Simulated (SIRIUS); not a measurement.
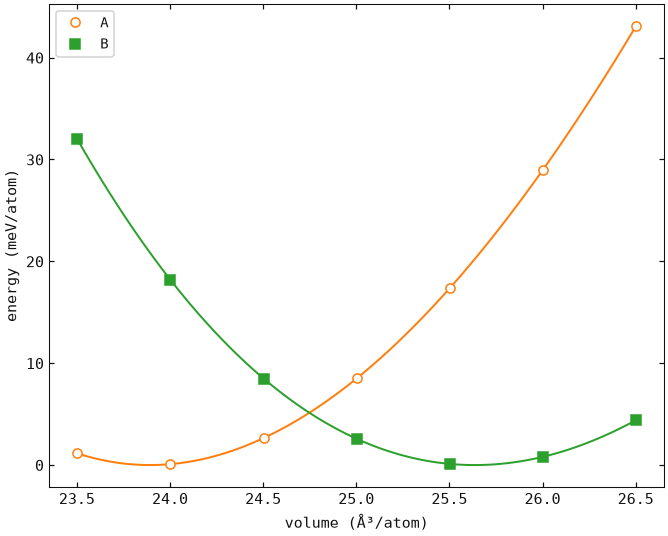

The figure compares two calculations of the energy against volume, each curve from its own zero. The first is for Sc, space group P6_3/mmc (No. 194).

The cell holds 2 atoms.

Computed with SIRIUS 7.12.0: all-electron LAPW DFT, no spin polarisation; energies at scaled volumes of the given cell, shape and fractions fixed, counted from the fit's minimum, third-order Birch-Murnaghan fit. Level: RPBE.

- k mesh: 9×9×5
- occupations: Fermi–Dirac
- smearing width: 0.05 eV
- potentials: all electron FP LAPW
- program settings: basis apw+lo standard, gk cutoff 3.67 1/bohr, pw cutoff 20 1/bohr

In the second, the level changes from RPBE to AM05.

### Which of A and B is the second calculation, and what did the change do?

A. The equilibrium volume falls from 25.64 to 23.89 Å³/atom (−6.8 %) and the bulk modulus rises from 50.8 to 56.5 GPa (+11 %).

For both, limits of the calculation: the atomic fractions, and in a volume scan the shape, are frozen while scaling, which makes layered, chain and framework solids too stiff.

V0 and the bulk modulus come from third-order Birch–Murnaghan fits.

Wall time of the runs with 2 atoms in the input: AM05 equation of state, 4.9 min; RPBE equation of state, 5.2 min. They ran on one thread of Arm Neoverse V1. The times give a sense of scale, and aren't a controlled comparison. The hosts were shared with other jobs, which can slow a run.
